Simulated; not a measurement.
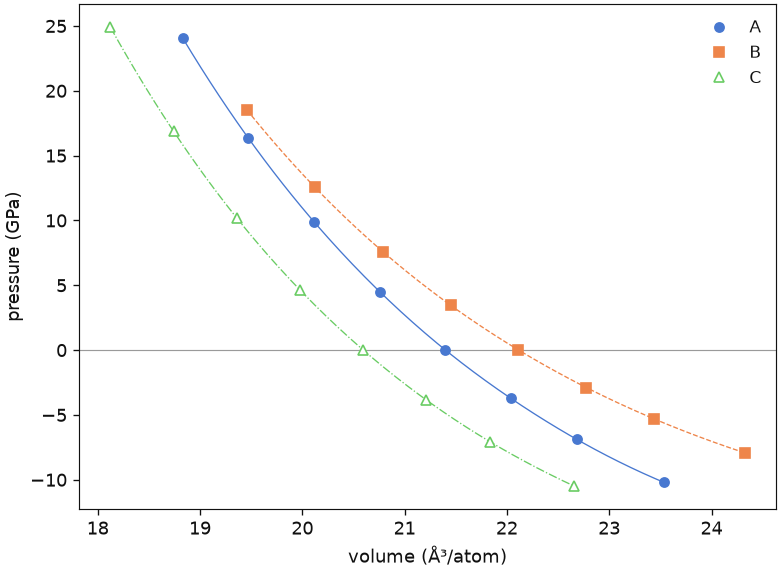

The picture above shows the pressure against volume, with one curve for each compound, for BiPd, SbPt and TePt (all in space group P6_3/mmc (No. 194)). The labels are replaced by letters.

Method: third-order Birch-Murnaghan fit to density functional energies at scaled volumes of the given relaxed cell, shape and atoms relaxed at each volume; energies count from the fitted minimum; plane waves with PAW datasets, Γ-centred k mesh. Level: PBEsol, no spin polarisation.

- wave cutoff: 420 eV
- k mesh: 12×12×8
- occupations: Gaussian
- smearing width: 0.1 eV

**Which letter stands for which compound?**

A: TePt; B: BiPd; C: SbPt.

Timing: 24 of the runs behind this took 29 to 97 s of wall time each (median 62 s), on one thread of various Arm Neoverse and Intel Xeon processors. Shared hosts; development build.
